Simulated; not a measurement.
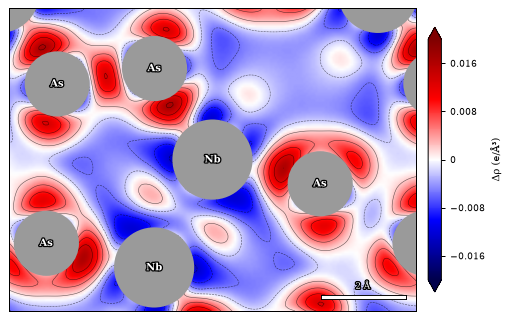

NbAs$_{2}$: difference of two self-consistent densities at the same geometry, ρ(r2SCAN) − ρ(PBEsol), on the (010) plane of the conventional cell. Grey discs cover the cores, where the PAW densities can't be compared. Cores are masked to 1.0 Å (Nb) and 0.8 Å (As).

Space group C2/m.

Both runs: unnamed code, scalar-relativistic, plane waves and PAW, same cutoff, k-points and PAW files (made with PBE).

```xyz
12
Lattice="9.3680 0.0000 0.0000 0.0000 3.3960 0.0000 -3.8309 0.0000 6.7933" Properties=species:S:1:pos:R:3 pbc="T T T"
Nb    5.4057    1.6980    1.3349
Nb    0.7217    0.0000    1.3349
Nb    0.1313    1.6980    5.4584
Nb    4.8153    0.0000    5.4584
As    8.0712    1.6980    0.7364
As    3.3872    0.0000    0.7364
As   -2.5341    1.6980    6.0569
As    2.1499    0.0000    6.0569
As    1.5643    1.6980    3.2064
As    6.2483    0.0000    3.2064
As    3.9728    1.6980    3.5868
As   -0.7112    0.0000    3.5868
```

What differs between the two levels of theory?

Against PBEsol, and outside the masked cores, the largest gain, 0.017 e/Å³, lies 1.0 Å from an arsenic nucleus, and the largest loss lies at the edge of the masked core of Nb. Bader charges are Nb +1.12 and As −0.71 to −0.42 e with PBEsol and Nb +1.29 and As −0.81 to −0.48 e with r2SCAN. At this volume the pressure is −2 GPa with PBEsol and 1 GPa with r2SCAN.

Run times: 5.8 min (r2SCAN) and 4.2 min (base cell), on 2 threads of Arm Neoverse N1, on a shared host.
